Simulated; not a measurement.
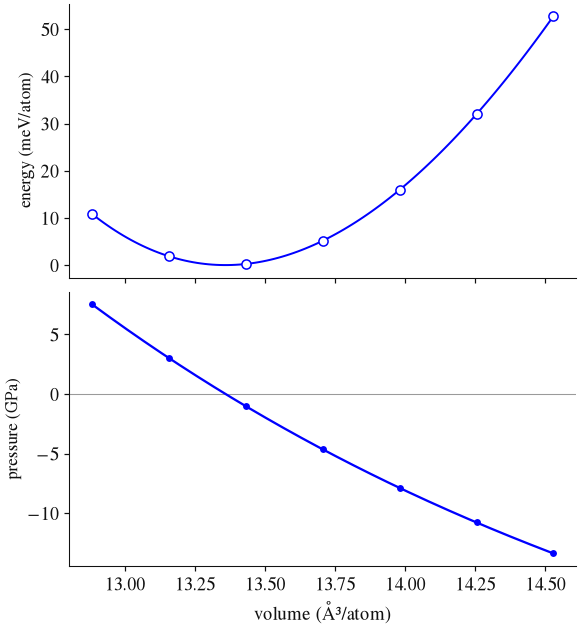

The figure shows the energy and pressure against volume for Al₂Ru, space group I4/mmm (No. 139).

Starting cell:
```xyz
3
Lattice="-1.5604 1.5604 4.2218 1.5604 -1.5604 4.2218 1.5604 1.5604 -4.2218" Properties=species:S:1:pos:R:3 pbc="T T T"
Ru    0.0000    0.0000    0.0000
Al    0.0000    0.0000    2.8776
Al    0.0000    0.0000    5.5660
```

Calculation: all-electron LAPW DFT, no spin polarisation; energies at scaled volumes of the given cell, shape and fractions fixed, counted from the fit's minimum, third-order Birch-Murnaghan fit. Level: LDA.

```
         setting                                   value
          k mesh                                12×12×12
     occupations                             Fermi–Dirac
  smearing width                                 0.05 eV
      potentials  all electron LAPW, scalar relativistic
program settings               basis error eV/atom 0.002
```

Give the fitted equation-of-state parameters.

Answer. A third-order Birch–Murnaghan fit gives V0 = 13.36 Å³/atom, B0 = 192 GPa and B′ = 4.4.

What does the pressure do across the range?

Answer. It falls from 7.52 GPa at volume 12.88 Å³/atom to −13.39 GPa at 14.53 Å³/atom, and changes sign near 13.36 Å³/atom.

Keep in mind: the atomic fractions, and in a volume scan the shape, are frozen while scaling, which makes layered, chain and framework solids too stiff.

Run time: the LDA equation of state behind this (3 atoms in its input) needed 2.1 min (wall time) on 2 threads of Arm Neoverse V2. The host was shared with other jobs. The program was a development build.
